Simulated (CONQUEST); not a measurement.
## SnO$_{2}$: 7 runs along one coordinate

System: SnO$_{2}$ (6 atoms in the cell).
Method: Kohn-Sham DFT of a periodic cell, LDA, PseudoDojo NC LDA, no spin polarisation (CONQUEST 1.3).

The 7 runs differ only in the geometry, by an even scaling of the cell at fixed fractional positions. The structure derives from an entry of the Crystallography Open Database.

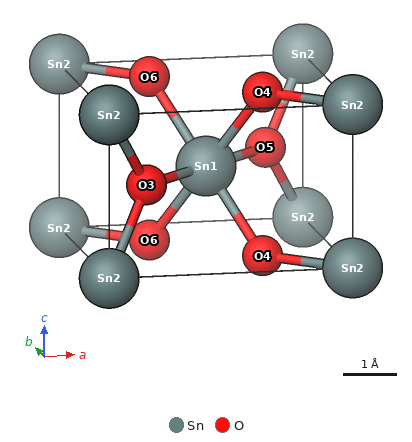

Figure 1. The structure of run 4 (ball-and-stick view of the cell of the calculation, set on other vectors, seen slightly off an axis; atoms are numbered from 1 in the order of the input).

### Input of run 4
```
IO.Title SnO2
IO.Coordinates coords.dat
IO.FractionalAtomicCoords T
IO.Iprint 2
IO.Iprint_init 1
General.NumberOfSpecies 2
General.PseudopotentialType hamann
AtomMove.TypeOfRun static
AtomMove.FullStress T
Grid.PointsAlongX 36
Grid.PointsAlongY 60
Grid.PointsAlongZ 60
DM.SolutionMethod diagon
Diag.MPMesh T
Diag.GammaCentred T
Diag.MPMeshX 8
Diag.MPMeshY 6
Diag.MPMeshZ 6
Diag.kT 0.00183747
minE.SCTolerance 1e-6
SC.MaxIters 100
IO.AtomChargeOutput T
%block ChemicalSpeciesLabel
1 118.710 Sn
2 16.000 O
%endblock
```

Command:
```bash
OMP_NUM_THREADS=1 Conquest
```

Lattice vectors (Å) and fractional positions of run 4:
```
   3.186500    0.000000    0.000000
   0.000000    4.738000    0.000000
   0.000000    0.000000    4.738000
Sn  0.500000  0.500000  0.500000
Sn  0.000000  0.000000  0.000000
O   0.500000  0.192900  0.192900
O   0.000000  0.692900  0.307100
O   0.500000  0.807100  0.807100
O   0.000000  0.307100  0.692900
```

Run 6 has the same physical settings and fractional positions; its lattice vectors (Å) are:
```
   3.228432    0.000000    0.000000
   0.000000    4.800349    0.000000
   0.000000    0.000000    4.800349
```

### Results, with one run withheld

| run | volume per atom (Å³) | free energy per atom, from the lowest run given (meV) | pressure (GPa) | gap on the mesh (eV) |
| --- | --- | --- | --- | --- |
| 1 | 11.207 | 62.95 | 21.77 | 1.66 |
| 2 | 11.445 | 35.37 | 15.50 | 1.40 |
| 3 | 11.684 | 16.20 | 10.41 | 1.15 |
| 4 | 11.922 | 4.68 | 5.27 | 0.91 |
| 5 | 12.161 | 0.00 | 1.19 | 0.68 |
| 6 | 12.399 | ? | ? | ? |
| 7 | 12.637 | 7.89 | −6.29 | 0.26 |

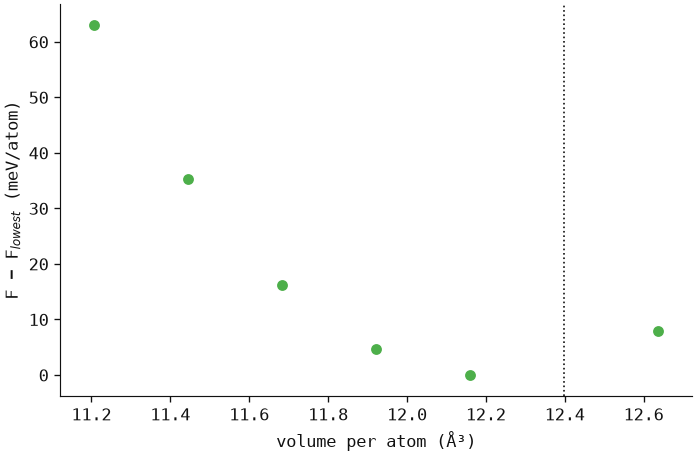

Figure 2. Free energy per atom of the runs given; the dotted line marks run 6.

Estimate the energy of run 6 from the others.

A cubic polynomial in V^(−2/3) (the Birch–Murnaghan form), fitted to the 6 runs given, misses them by at most 0.04 meV per atom. With x = V^(−2/3) − 0.19264 Å⁻², it reads F = 8.4401 + 4150.6 x + 5.0116e+05 x² + 1.2274e+06 x³ (meV per atom). At run 6 it gives 1.26 meV per atom, and the run itself gives 1.17. The slope of the fit gives a pressure −dF/dV of −2.74 GPa there, and the run prints −2.72 GPa. The fit has its minimum at 12.225 Å³ per atom, where V d²F/dV² gives 201 GPa. Cell shape and fractional positions are held, so this is the stiffness under even scaling; the relaxed bulk modulus wasn't computed. The gap on the mesh goes, without turning, from 1.66 eV in run 1 to 0.26 eV in run 7; run 6 has 0.47 eV. These are gaps of this functional on this mesh, which can miss the band edges; they aren't the measured gap.

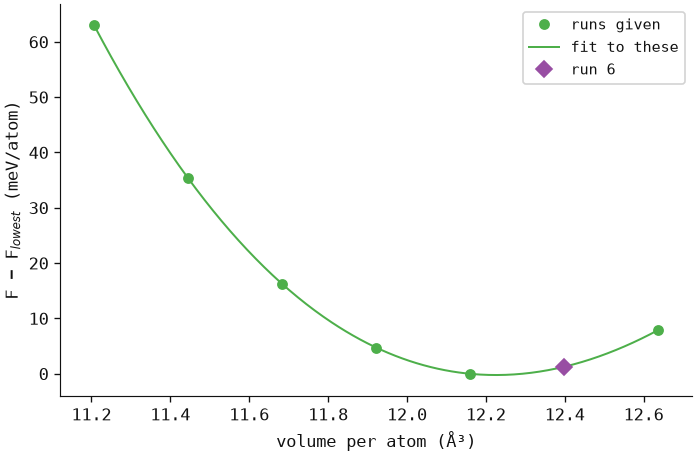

Figure 3. The fit and the withheld run.

### Some lines of the output (run 6)
```
[...]
          DFT Total Energy                 :      -223.099926076486298 Ha
          Free Energy (E-TS)               :      -223.164406707846524 Ha
          DFT Total Energy                 :      -223.161685988205107 Ha
          Free Energy (E-TS)               :      -223.162226955394118 Ha
          DFT Total Energy                 :      -223.162116130492365 Ha
          Free Energy (E-TS)               :      -223.162159946550076 Ha
          DFT Total Energy                 :      -223.162150933247460 Ha
          Free Energy (E-TS)               :      -223.162157728557219 Ha
          DFT Total Energy                 :      -223.162154704947653 Ha
          Free Energy (E-TS)               :      -223.162157256820223 Ha
          DFT Total Energy                 :      -223.162155344796190 Ha
      | Free Energy as E-TS      =      -223.162157256820223 Ha
      |* DFT total energy        =      -223.162155344796190 Ha
    force: Average pressure:     -2.72432301 GPa
```

Notes: With a small basis of atomic orbitals these values can differ much from converged plane-wave results.

Time and hardware: 7 timed runs behind this (LDA equation of state) needed 1.7 to 1.9 min of wall time each (median 1.8 min), on one thread of Intel Xeon Platinum 8488C (Sapphire Rapids). The hosts were shared with other jobs.
